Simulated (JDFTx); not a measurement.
# Run report: SnS, geometry relaxation (part 1 of 4)

System: SnS (4 atoms in the cell).
Method: Kohn-Sham DFT of a periodic cell, RPBE, PseudoDojo-SR-PBE-0.5-standard, no spin polarisation (JDFTx 1.7.0 (patched build)).

The structure derives from an entry of the Crystallography Open Database.

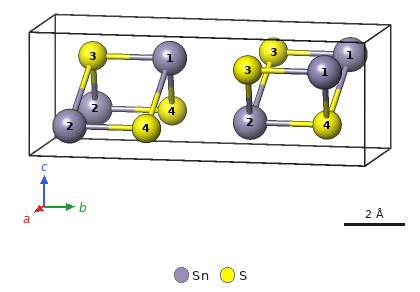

The starting structure (ball-and-stick view of the cell 2 times as large as that of the calculation, set on its symmetry axes, seen slightly off an axis; atoms are numbered from 1 in the order of the input). Near neighbours in the crystal (not all of them lie inside the picture): Sn has 5 S at 2.63 to 2.96 Å; S has 5 Sn at 2.63 to 2.96 Å.

**Input file**
```
lattice \
    3.9192919825     3.9192919825     0.0000000000 \
  -10.8470279554    10.8470279554     0.0000000000 \
    0.0000000000     0.0000000000     7.8933860226
coords-type Lattice
ion Sn     0.1200000000     0.8800000000     0.7500000000 1
ion Sn     0.8800000000     0.1200000000     0.2500000000 1
ion S      0.3490000000     0.6510000000     0.7500000000 1
ion S      0.6510000000     0.3490000000     0.2500000000 1

ion-species pseudo/Sn.upf
ion-species pseudo/S.upf
elec-cutoff 36 288
elec-ex-corr gga-x-rpbe gga-c-pbe
kpoint-folding 3 3 3
elec-smearing Fermi 0.0018374661
elec-n-bands 27
electronic-SCF nIterations 100 energyDiffThreshold 1e-09
electronic-minimize nIterations 30 energyDiffThreshold 1e-7
forces-output-coords Cartesian
lattice-minimize nIterations 40 energyDiffThreshold 1e-6

dump-name run.$VAR
dump End Ecomponents EigStats BandEigs Kpoints Forces Stress ElecDensity Dtot KEdensity
```

Hardware: 1 thread of Arm Neoverse V1, 24 GiB of memory available, shared host.

Launched with:
```bash
jdftx -c 1 -i SnS.in -o SnS.out
```

**Log**
```
*************** JDFTx 1.7.0 (patched build) ***************

Input parsed successfully to the following command list (including defaults):
[... the input with its defaults ...]

---------- Setting up symmetries ----------

Non-trivial transmission matrix:
[   0   0   1  ]
[   0   1   1  ]
[  -1   0   0  ]
with reduced lattice vectors:
[      0.000000      3.919292      7.838584  ]
[      0.000000     10.847028      0.000000  ]
[     -7.893386      0.000000      0.000000  ]

Found 8 point-group symmetries of the bravais lattice
Found 8 space-group symmetries with basis
Applied RMS atom displacement 0 bohrs to make symmetries exact.

---------- Initializing the Grid ----------
R =
[      3.91929      3.91929            0  ]
[      -10.847       10.847            0  ]
[            0            0      7.89339  ]
unit cell volume = 671.138
G =
[   0.801571  -0.289627          0  ]
[   0.801571   0.289627         -0  ]
[         -0          0   0.796006  ]
Minimum fftbox size, Smin = [  92  92  64  ]
Chosen fftbox size, S = [  96  96  64  ]

---------- Initializing tighter grid for wavefunction operations ----------
R =
[      3.91929      3.91929            0  ]
[      -10.847       10.847            0  ]
[            0            0      7.89339  ]
unit cell volume = 671.138
G =
[   0.801571  -0.289627          0  ]
[   0.801571   0.289627         -0  ]
[         -0          0   0.796006  ]
Minimum fftbox size, Smin = [  64  64  44  ]
Chosen fftbox size, S = [  64  64  48  ]

---------- Exchange Correlation functional ----------
Initialized LibXC exchange functional 'Hammer, Hansen, and Norskov'
Initialized LibXC correlation functional 'Perdew, Burke & Ernzerhof'

---------- Setting up pseudopotentials ----------
Width of ionic core gaussian charges (only for fluid interactions / plotting) set to 0

Reading pseudopotential file 'pseudo/Sn.upf':
  'Sn' pseudopotential, 'PBE' functional
  Generated using ONCVPSP code by D. R. Hamann
  14 valence electrons, 3 orbitals, 6 projectors, 1001 radial grid points, with lMax = 2
    4D    l: 2   occupation: 10.0   eigenvalue: -0.949566
    5S    l: 0   occupation:  2.0   eigenvalue: -0.387678
    5P    l: 1   occupation:  2.0   eigenvalue: -0.135764
  Core radius for overlap checks: 2.33 bohrs.

Reading pseudopotential file 'pseudo/S.upf':
  'S' pseudopotential, 'PBE' functional
  Generated using ONCVPSP code by D. R. Hamann
  6 valence electrons, 2 orbitals, 6 projectors, 1001 radial grid points, with lMax = 2
    3S    l: 0   occupation:  2.0   eigenvalue: -0.634163
    3P    l: 1   occupation:  4.0   eigenvalue: -0.257567
  Core radius for overlap checks: 1.43 bohrs.

Initialized 2 species with 4 total atoms.

Folded 1 k-points by 3x3x3 to 27 k-points.

---------- Setting up k-points, bands, fillings ----------
Reduced to 8 k-points under symmetry.
Computing the number of bands and number of electrons
Calculating initial fillings.
nElectrons:  40.000000   nBands: 27   nStates: 8

----- Setting up reduced wavefunction bases (one per k-point) -----
average nbasis = 6923.519 , ideal nbasis = 6924.038

---------- Setting up ewald sum ----------
Optimum gaussian width for ewald sums = 2.772281 bohr.
Real space sum over 1331 unit cells with max indices [  5  5  5  ]
Reciprocal space sum over 3757 terms with max indices [  8  8  6  ]

---------- Allocating electronic variables ----------
Initializing wave functions:  linear combination of atomic orbitals
Note: number of bands (27) exceeds available atomic orbitals (26)
Sn pseudo-atom occupations:   s ( 2 )  p ( 2 )  d ( 10 )
S pseudo-atom occupations:   s ( 2 )  p ( 4 )
	FillingsUpdate:  mu: +0.361612520  nElectrons: 40.000000
LCAOMinimize: Iter:   0  F: -155.8084403738654657  |grad|_K:  6.985e-03  alpha:  1.000e+00
	FillingsUpdate:  mu: +0.340262197  nElectrons: 40.000000
LCAOMinimize: Iter:   1  F: -155.8709010233626486  |grad|_K:  2.211e-03  alpha:  3.115e-01  linmin: -3.553e-01  cgtest:  8.544e-01
LCAOMinimize: Encountered beta<0, resetting CG.
[... 8 lines of inner loops ...]
LCAOMinimize: Iter:   5  F: -155.8774689451567497  |grad|_K:  4.229e-06  alpha:  5.493e-01  linmin:  1.588e-04  cgtest: -8.406e-03
	FillingsUpdate:  mu: +0.333750127  nElectrons: 40.000000
LCAOMinimize: Iter:   6  F: -155.8774689895420522  |grad|_K:  2.724e-07  alpha:  8.510e-01  linmin: -2.470e-04  cgtest:  6.520e-03
LCAOMinimize: Converged (|Delta F|<1.000000e-06 for 2 iters).

--------- Lattice Minimization ---------

-------- Electronic minimization -----------
Will mix electronic density at each iteration.
	FillingsUpdate:  mu: +0.333750127  nElectrons: 40.000000
	FillingsUpdate:  mu: +0.318370645  nElectrons: 40.000000
SCF: Cycle:  0   F: -155.954032091862359   dF: -7.656e-02   |Residual|: 9.339e-02   |deigs|: 4.842e-02
	FillingsUpdate:  mu: +0.313894929  nElectrons: 40.000000
SCF: Cycle:  1   F: -155.971782107347053   dF: -1.775e-02   |Residual|: 3.178e-02   |deigs|: 7.971e-03
	FillingsUpdate:  mu: +0.312863203  nElectrons: 40.000000
SCF: Cycle:  2   F: -155.974167897050478   dF: -2.386e-03   |Residual|: 1.034e-02   |deigs|: 1.678e-03
	FillingsUpdate:  mu: +0.313013448  nElectrons: 40.000000
SCF: Cycle:  3   F: -155.974301072565396   dF: -1.332e-04   |Residual|: 4.092e-03   |deigs|: 9.307e-04
	FillingsUpdate:  mu: +0.312968385  nElectrons: 40.000000
SCF: Cycle:  4   F: -155.974317724516425   dF: -1.665e-05   |Residual|: 1.059e-03   |deigs|: 3.689e-04
	FillingsUpdate:  mu: +0.313012436  nElectrons: 40.000000
SCF: Cycle:  5   F: -155.974320629143648   dF: -2.905e-06   |Residual|: 3.812e-04   |deigs|: 1.434e-04
	FillingsUpdate:  mu: +0.313039029  nElectrons: 40.000000
SCF: Cycle:  6   F: -155.974321974085171   dF: -1.345e-06   |Residual|: 1.417e-04   |deigs|: 1.449e-04
	FillingsUpdate:  mu: +0.313044946  nElectrons: 40.000000
SCF: Cycle:  7   F: -155.974322448617301   dF: -4.745e-07   |Residual|: 5.596e-05   |deigs|: 7.331e-05
	FillingsUpdate:  mu: +0.313047431  nElectrons: 40.000000
SCF: Cycle:  8   F: -155.974322759005872   dF: -3.104e-07   |Residual|: 2.280e-05   |deigs|: 1.605e-04
	FillingsUpdate:  mu: +0.313047947  nElectrons: 40.000000
SCF: Cycle:  9   F: -155.974322833968415   dF: -7.496e-08   |Residual|: 1.277e-05   |deigs|: 9.228e-05
	FillingsUpdate:  mu: +0.313047589  nElectrons: 40.000000
SCF: Cycle: 10   F: -155.974322893776360   dF: -5.981e-08   |Residual|: 1.065e-05   |deigs|: 1.488e-04
	FillingsUpdate:  mu: +0.313047331  nElectrons: 40.000000
SCF: Cycle: 11   F: -155.974322907273375   dF: -1.350e-08   |Residual|: 8.085e-06   |deigs|: 7.375e-05
	FillingsUpdate:  mu: +0.313047423  nElectrons: 40.000000
SCF: Cycle: 12   F: -155.974322918930426   dF: -1.166e-08   |Residual|: 6.810e-06   |deigs|: 8.734e-05
	FillingsUpdate:  mu: +0.313047496  nElectrons: 40.000000
SCF: Cycle: 13   F: -155.974322921354940   dF: -2.425e-09   |Residual|: 5.264e-06   |deigs|: 3.127e-05
	FillingsUpdate:  mu: +0.313047540  nElectrons: 40.000000
SCF: Cycle: 14   F: -155.974322923603410   dF: -2.248e-09   |Residual|: 3.043e-06   |deigs|: 3.861e-05
	FillingsUpdate:  mu: +0.313047562  nElectrons: 40.000000
SCF: Cycle: 15   F: -155.974322924079246   dF: -4.758e-10   |Residual|: 1.913e-06   |deigs|: 1.565e-05
	FillingsUpdate:  mu: +0.313047603  nElectrons: 40.000000
SCF: Cycle: 16   F: -155.974322924504236   dF: -4.250e-10   |Residual|: 8.637e-07   |deigs|: 1.915e-05
SCF: Converged (|Delta E|<1.000000e-09 for 2 iters).

Setting wave functions to eigenvectors of Hamiltonian
# Lattice vectors:
R =
[      3.91929      3.91929            0  ]
[      -10.847       10.847            0  ]
[            0            0      7.89339  ]
unit cell volume = 671.138

# Strain tensor in Cartesian coordinates:
[            0            0            0  ]
[            0            0            0  ]
[            0            0            0  ]

# Stress tensor in Cartesian coordinates [Eh/a0^3]:
[  2.00906e-05            0            0  ]
[            0 -7.00305e-05            0  ]
[            0            0  5.54304e-06  ]

# Ionic positions in lattice coordinates:
ion Sn   0.120000000000000   0.880000000000000   0.750000000000000 1
ion Sn   0.880000000000000   0.120000000000000   0.250000000000000 1
ion S   0.349000000000000   0.651000000000000   0.750000000000000 1
ion S   0.651000000000000   0.349000000000000   0.250000000000000 1

# Forces in Cartesian coordinates:
force Sn   0.000000000000000  -0.008172785125172  -0.000000000000000 1
force Sn  -0.000000000000000   0.008172785125172   0.000000000000000 1
force S   0.000000000000000  -0.003245296968139   0.000000000000000 1
force S  -0.000000000000000   0.003245296968139  -0.000000000000000 1

# Energy components:
   Eewald =     -112.4368143493663581
       EH =       40.4705211638979776
     Eloc =     -117.3500423432944473
      Enl =      -41.9168609928407392
      Exc =      -50.4531654800858789
 Exc_core =       23.8158037190300647
       KE =      101.8962355707990355
-------------------------------------
     Etot =     -155.9743227118603386
       TS =        0.0000002126438854
-------------------------------------
        F =     -155.9743229245042357

LatticeMinimize: Iter:   0  F: -155.974322924504236  |grad|_K:  1.364e-02

#--- Lowdin population analysis ---
# oxidation-state Sn +0.484 +0.484
# oxidation-state S -0.419 -0.419

-------- Electronic minimization -----------
Will mix electronic density at each iteration.
	FillingsUpdate:  mu: +0.313047603  nElectrons: 40.000000
	FillingsUpdate:  mu: +0.313026586  nElectrons: 40.000000
SCF: Cycle:  0   F: -155.974483244851371   dF: -2.252e-06   |Residual|: 1.821e-03   |deigs|: 3.289e-05
	FillingsUpdate:  mu: +0.313073581  nElectrons: 40.000000
SCF: Cycle:  1   F: -155.974502795288060   dF: -1.955e-05   |Residual|: 5.908e-04   |deigs|: 1.262e-04
	FillingsUpdate:  mu: +0.313078042  nElectrons: 40.000000
SCF: Cycle:  2   F: -155.974505719493635   dF: -2.924e-06   |Residual|: 3.050e-04   |deigs|: 3.592e-05
	FillingsUpdate:  mu: +0.313073812  nElectrons: 40.000000
SCF: Cycle:  3   F: -155.974505913712790   dF: -1.942e-07   |Residual|: 1.295e-04   |deigs|: 5.783e-06
	FillingsUpdate:  mu: +0.313073874  nElectrons: 40.000000
SCF: Cycle:  4   F: -155.974505962386587   dF: -4.867e-08   |Residual|: 5.219e-05   |deigs|: 6.096e-06
	FillingsUpdate:  mu: +0.313073880  nElectrons: 40.000000
SCF: Cycle:  5   F: -155.974505969132025   dF: -6.745e-09   |Residual|: 2.524e-05   |deigs|: 2.802e-06
	FillingsUpdate:  mu: +0.313073660  nElectrons: 40.000000
SCF: Cycle:  6   F: -155.974505971676791   dF: -2.545e-09   |Residual|: 7.687e-06   |deigs|: 2.343e-06
	FillingsUpdate:  mu: +0.313073867  nElectrons: 40.000000
SCF: Cycle:  7   F: -155.974505972470240   dF: -7.934e-10   |Residual|: 3.629e-06   |deigs|: 3.061e-06
	FillingsUpdate:  mu: +0.313073878  nElectrons: 40.000000
SCF: Cycle:  8   F: -155.974505972737120   dF: -2.669e-10   |Residual|: 1.488e-06   |deigs|: 1.371e-06
SCF: Converged (|Delta E|<1.000000e-09 for 2 iters).

Setting wave functions to eigenvectors of Hamiltonian
LatticeMinimize: 	Wolfe criterion not satisfied: alpha: 1  (E-E0)/|gdotd0|: -0.984011  gdotd/gdotd0: 0.966837 (taking cubic step)

-------- Electronic minimization -----------
Will mix electronic density at each iteration.
	FillingsUpdate:  mu: +0.313073878  nElectrons: 40.000000
	FillingsUpdate:  mu: +0.313029843  nElectrons: 40.000000
SCF: Cycle:  0   F: -155.974765149281183   dF: -1.029e-05   |Residual|: 3.633e-03   |deigs|: 3.332e-05
	FillingsUpdate:  mu: +0.313121316  nElectrons: 40.000000
SCF: Cycle:  1   F: -155.974841764963401   dF: -7.662e-05   |Residual|: 1.183e-03   |deigs|: 2.459e-04
	FillingsUpdate:  mu: +0.313129830  nElectrons: 40.000000
SCF: Cycle:  2   F: -155.974853513432748   dF: -1.175e-05   |Residual|: 6.114e-04   |deigs|: 7.315e-05
	FillingsUpdate:  mu: +0.313122985  nElectrons: 40.000000
SCF: Cycle:  3   F: -155.974854246998348   dF: -7.336e-07   |Residual|: 2.662e-04   |deigs|: 8.501e-06
	FillingsUpdate:  mu: +0.313122919  nElectrons: 40.000000
SCF: Cycle:  4   F: -155.974854452207808   dF: -2.052e-07   |Residual|: 1.076e-04   |deigs|: 1.141e-05
	FillingsUpdate:  mu: +0.313122949  nElectrons: 40.000000
SCF: Cycle:  5   F: -155.974854479666874   dF: -2.746e-08   |Residual|: 5.283e-05   |deigs|: 3.836e-06
	FillingsUpdate:  mu: +0.313122658  nElectrons: 40.000000
SCF: Cycle:  6   F: -155.974854489354755   dF: -9.688e-09   |Residual|: 1.511e-05   |deigs|: 3.211e-06
	FillingsUpdate:  mu: +0.313123117  nElectrons: 40.000000
SCF: Cycle:  7   F: -155.974854492545091   dF: -3.190e-09   |Residual|: 7.238e-06   |deigs|: 8.348e-07
	FillingsUpdate:  mu: +0.313123129  nElectrons: 40.000000
SCF: Cycle:  8   F: -155.974854493711803   dF: -1.167e-09   |Residual|: 3.237e-06   |deigs|: 2.336e-07
	FillingsUpdate:  mu: +0.313123098  nElectrons: 40.000000
SCF: Cycle:  9   F: -155.974854494204038   dF: -4.922e-10   |Residual|: 3.004e-06   |deigs|: 2.439e-07
	FillingsUpdate:  mu: +0.313123091  nElectrons: 40.000000
SCF: Cycle: 10   F: -155.974854494465291   dF: -2.613e-10   |Residual|: 1.552e-06   |deigs|: 2.204e-07
SCF: Converged (|Delta E|<1.000000e-09 for 2 iters).

Setting wave functions to eigenvectors of Hamiltonian
LatticeMinimize: 	Wolfe criterion not satisfied: alpha: 3  (E-E0)/|gdotd0|: -2.85756  gdotd/gdotd0: 0.905386 (taking cubic step)

-------- Electronic minimization -----------
Will mix electronic density at each iteration.
	FillingsUpdate:  mu: +0.313123091  nElectrons: 40.000000
	FillingsUpdate:  mu: +0.315100211  nElectrons: 40.000000
SCF: Cycle:  0   F: -155.835071737711758   dF: -2.185e-01   |Residual|: 2.754e-01   |deigs|: 1.300e-02
	FillingsUpdate:  mu: +0.314088579  nElectrons: 40.000000
SCF: Cycle:  1   F: -155.967901318428289   dF: -1.328e-01   |Residual|: 7.961e-02   |deigs|: 5.136e-03
	FillingsUpdate:  mu: +0.313355935  nElectrons: 40.000000
SCF: Cycle:  2   F: -155.975327827729103   dF: -7.427e-03   |Residual|: 3.024e-02   |deigs|: 1.125e-03
	FillingsUpdate:  mu: +0.313207528  nElectrons: 40.000000
SCF: Cycle:  3   F: -155.975411911987777   dF: -8.408e-05   |Residual|: 5.383e-03   |deigs|: 3.568e-04
	FillingsUpdate:  mu: +0.313204314  nElectrons: 40.000000
SCF: Cycle:  4   F: -155.975477980397898   dF: -6.607e-05   |Residual|: 2.111e-03   |deigs|: 1.466e-04
	FillingsUpdate:  mu: +0.313216560  nElectrons: 40.000000
SCF: Cycle:  5   F: -155.975482724254420   dF: -4.744e-06   |Residual|: 5.608e-04   |deigs|: 1.262e-04
	FillingsUpdate:  mu: +0.313208316  nElectrons: 40.000000
SCF: Cycle:  6   F: -155.975484021648782   dF: -1.297e-06   |Residual|: 2.431e-04   |deigs|: 3.541e-05
	FillingsUpdate:  mu: +0.313207966  nElectrons: 40.000000
SCF: Cycle:  7   F: -155.975484344533101   dF: -3.229e-07   |Residual|: 1.299e-04   |deigs|: 2.136e-05
	FillingsUpdate:  mu: +0.313209000  nElectrons: 40.000000
SCF: Cycle:  8   F: -155.975484491050537   dF: -1.465e-07   |Residual|: 5.846e-05   |deigs|: 2.112e-05
	FillingsUpdate:  mu: +0.313208859  nElectrons: 40.000000
SCF: Cycle:  9   F: -155.975484553242580   dF: -6.219e-08   |Residual|: 3.546e-05   |deigs|: 4.388e-06
	FillingsUpdate:  mu: +0.313209445  nElectrons: 40.000000
SCF: Cycle: 10   F: -155.975484588276771   dF: -3.503e-08   |Residual|: 2.051e-05   |deigs|: 2.569e-06
	FillingsUpdate:  mu: +0.313209260  nElectrons: 40.000000
SCF: Cycle: 11   F: -155.975484601037351   dF: -1.276e-08   |Residual|: 1.382e-05   |deigs|: 2.848e-07
	FillingsUpdate:  mu: +0.313209209  nElectrons: 40.000000
SCF: Cycle: 12   F: -155.975484611063962   dF: -1.003e-08   |Residual|: 6.142e-06   |deigs|: 1.385e-06
	FillingsUpdate:  mu: +0.313209053  nElectrons: 40.000000
SCF: Cycle: 13   F: -155.975484613461731   dF: -2.398e-09   |Residual|: 4.774e-06   |deigs|: 4.666e-07
	FillingsUpdate:  mu: +0.313209127  nElectrons: 40.000000
SCF: Cycle: 14   F: -155.975484615244454   dF: -1.783e-09   |Residual|: 7.390e-06   |deigs|: 2.685e-07
	FillingsUpdate:  mu: +0.313209095  nElectrons: 40.000000
SCF: Cycle: 15   F: -155.975484615782165   dF: -5.377e-10   |Residual|: 6.264e-06   |deigs|: 1.968e-07
	FillingsUpdate:  mu: +0.313209090  nElectrons: 40.000000
SCF: Cycle: 16   F: -155.975484616236997   dF: -4.548e-10   |Residual|: 4.563e-06   |deigs|: 1.550e-07
SCF: Converged (|Delta E|<1.000000e-09 for 2 iters).

Setting wave functions to eigenvectors of Hamiltonian
# Lattice vectors:
R =
[      3.91447      3.91447            0  ]
[     -10.8936      10.8936            0  ]
[            0            0       7.8907  ]
unit cell volume = 672.964

# Strain tensor in Cartesian coordinates:
[  -0.00123086            0            0  ]
[            0   0.00429723            0  ]
[            0            0 -0.000339683  ]

# Stress tensor in Cartesian coordinates [Eh/a0^3]:
[  9.75946e-06            0            0  ]
[            0 -7.76216e-05            0  ]
[            0            0 -7.71234e-07  ]

# Ionic positions in lattice coordinates:
ion Sn   0.122633875085858   0.877366124914142   0.750000000000000 1
ion Sn   0.877366124914142   0.122633875085858   0.250000000000000 1
ion S   0.350045874411193   0.649954125588807   0.750000000000000 1
ion S   0.649954125588807   0.350045874411193   0.250000000000000 1

# Forces in Cartesian coordinates:
force Sn  -0.000000000000000  -0.005583072357617   0.000000000000000 1
force Sn   0.000000000000000   0.005583072357617   0.000000000000000 1
force S   0.000000000000000  -0.003316700195408  -0.000000000000000 1
force S   0.000000000000000   0.003316700195408  -0.000000000000000 1

# Energy components:
   Eewald =     -112.2615062254665048
       EH =       40.6084352141314966
     Eloc =     -117.6701109926553386
      Enl =      -41.9114637357435882
      Exc =      -50.4555166727961719
 Exc_core =       23.8158031714043901
       KE =      101.8988748093839831
-------------------------------------
     Etot =     -155.9754844317417337
       TS =        0.0000001844952510
-------------------------------------
        F =     -155.9754846162369972

LatticeMinimize: Iter:   1  F: -155.975484616236997  |grad|_K:  1.098e-02  alpha:  7.000e+00  linmin: -2.193e-01

#--- Lowdin population analysis ---
# oxidation-state Sn +0.482 +0.482
# oxidation-state S -0.417 -0.417

-------- Electronic minimization -----------
Will mix electronic density at each iteration.
	FillingsUpdate:  mu: +0.313209090  nElectrons: 40.000000
	FillingsUpdate:  mu: +0.308516996  nElectrons: 40.000000
SCF: Cycle:  0   F: -154.998756524705044   dF: -2.217e+00   |Residual|: 7.862e-01   |deigs|: 1.112e-01
	FillingsUpdate:  mu: +0.309146382  nElectrons: 40.000000
SCF: Cycle:  1   F: -155.929920944314659   dF: -9.312e-01   |Residual|: 2.474e-01   |deigs|: 1.466e-02
	FillingsUpdate:  mu: +0.306676647  nElectrons: 40.000000
[... 13 further cycles ...]
SCF: Cycle: 15   F: -155.977454466362133   dF: -7.198e-10   |Residual|: 2.664e-06   |deigs|: 1.142e-07
	FillingsUpdate:  mu: +0.306162288  nElectrons: 40.000000
SCF: Cycle: 16   F: -155.977454466593485   dF: -2.314e-10   |Residual|: 1.099e-06   |deigs|: 1.464e-07
SCF: Converged (|Delta E|<1.000000e-09 for 2 iters).
```
